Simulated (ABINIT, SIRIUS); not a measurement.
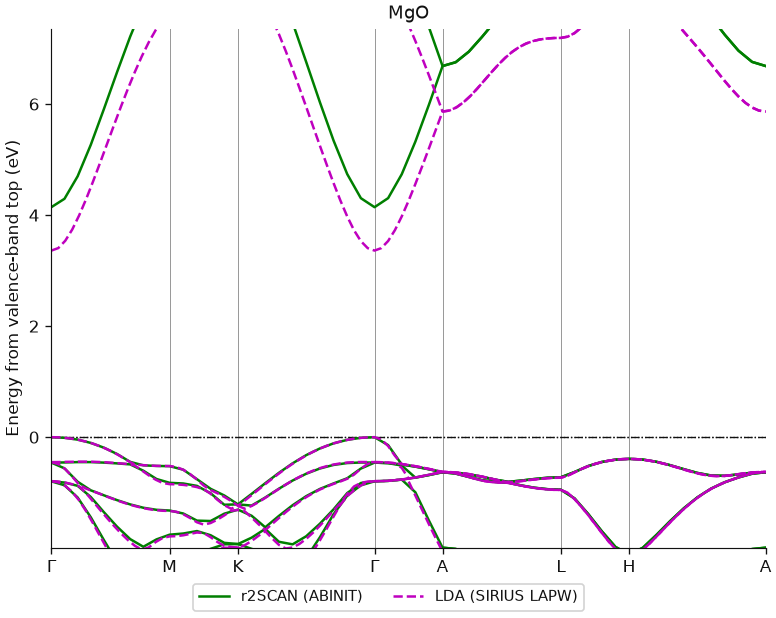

Band structures of wurtzite MgO, space group P6_3mc (No. 186), 4 atoms in the cell (a = 3.308 Å, c = 4.983 Å (hexagonal axes)), by two methods on the same cell. Each is counted from its own valence-band top.

Question: How do the methods compare?

Answer: r2SCAN (ABINIT) gives a gap of 4.14 eV along the path and LDA (SIRIUS LAPW) gives a gap of 3.36 eV along the path.

Settings. r2SCAN (ABINIT): JTH PAW PBE v2.0, no spin polarisation, no spin-orbit coupling, 9×9×6 k mesh, 762 eV cutoff, Fermi-Dirac smearing of 0.05 eV (ABINIT 10.8.3 (patched build)). LDA (SIRIUS LAPW): all-electron FP-LAPW, no spin polarisation, no spin-orbit coupling, 9×9×6 k mesh, Fermi-Dirac smearing of 0.05 eV (SIRIUS 7.12.0).

Bands are joined in order of energy. The two runs differ in program as well. LDA, GGA and most meta-GGA functionals understate gaps. The usual form of MgO is rocksalt. r2SCAN (ABINIT): the PAW data sets were made with another functional.

Wall times with 4 atoms in the input: r2SCAN band structure in ABINIT, 2.8 min on one thread of AMD EPYC 9R45 (Zen 5). Each time covers all that its run computed. The hosts were shared, so the times are rough.
